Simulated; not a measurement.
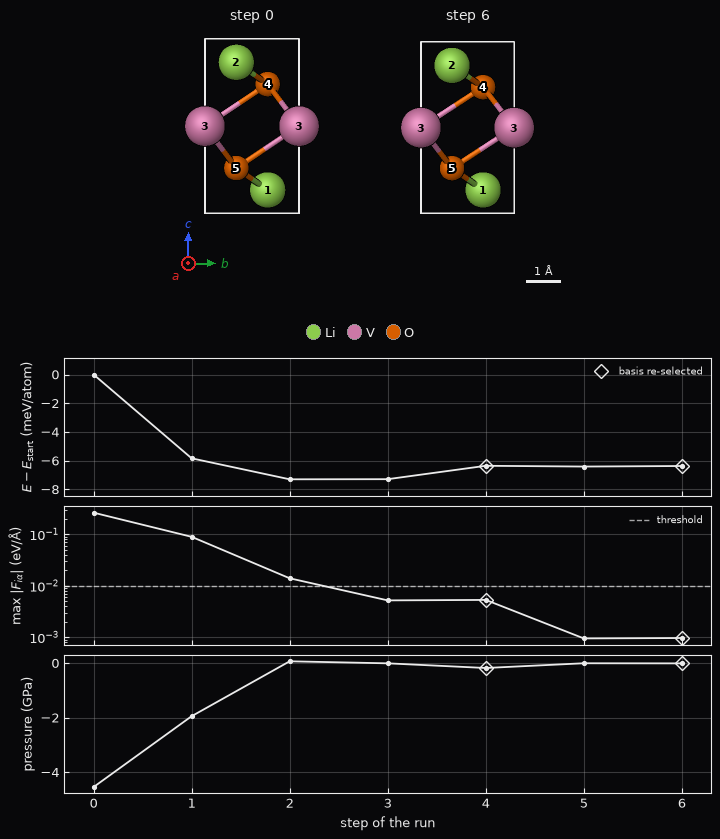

First and last geometry of a relaxation of solid Li2VO2 (set up in P-3m1), with the history of the run. Style: ball-and-stick. Shown: the cell of the calculation, along the a axis.

Case: ferromagnetic.

All numbers below come from DFT PBE, scalar-relativistic, plane waves, PAW. Set-up: plane-wave cutoff 420 eV; k-point mesh 12 × 12 × 8; occupations gaussian; smearing width 0.02 eV; collinear spin; cell and atoms relaxed; force threshold 0.01 eV/Å; at most 60 steps.

Read the history and describe the run.

It converged. The largest moves relative to the cell, 0.021 Å, are those of O4 and O5. O5 goes along +c. Largest moves by element: O 0.021 Å, Li 0.013 Å. V stays in place. The volume changes by −3.6 %, with a = b 3.230 → 3.200 Å (−0.9 %), c 5.193 → 5.100 Å (−1.8 %). Some distances before and after: Li1–V3 2.660 → 2.615 Å, V3–O4 2.244 → 2.205 Å, Li1–O5 1.975 → 1.957 Å, Li1–Li2 2.331 → 2.317 Å. The space group stays P-3m1 (No. 164). After 4 accepted moves (6 points after the start) the energy has fallen by 6.4 meV per atom. Largest force component: 0.27 eV/Å at the start, 0.00097 eV/Å at the end. The pressure goes from −4.54 to −0.01 GPa. At 2 points the geometry stayed and the basis and grid were re-selected for the new cell (energy shift of 0.9 meV per atom at most each time). The run took 99 s on 1 thread of Arm Neoverse V2, on a shared host, peak memory 0.5 GiB.
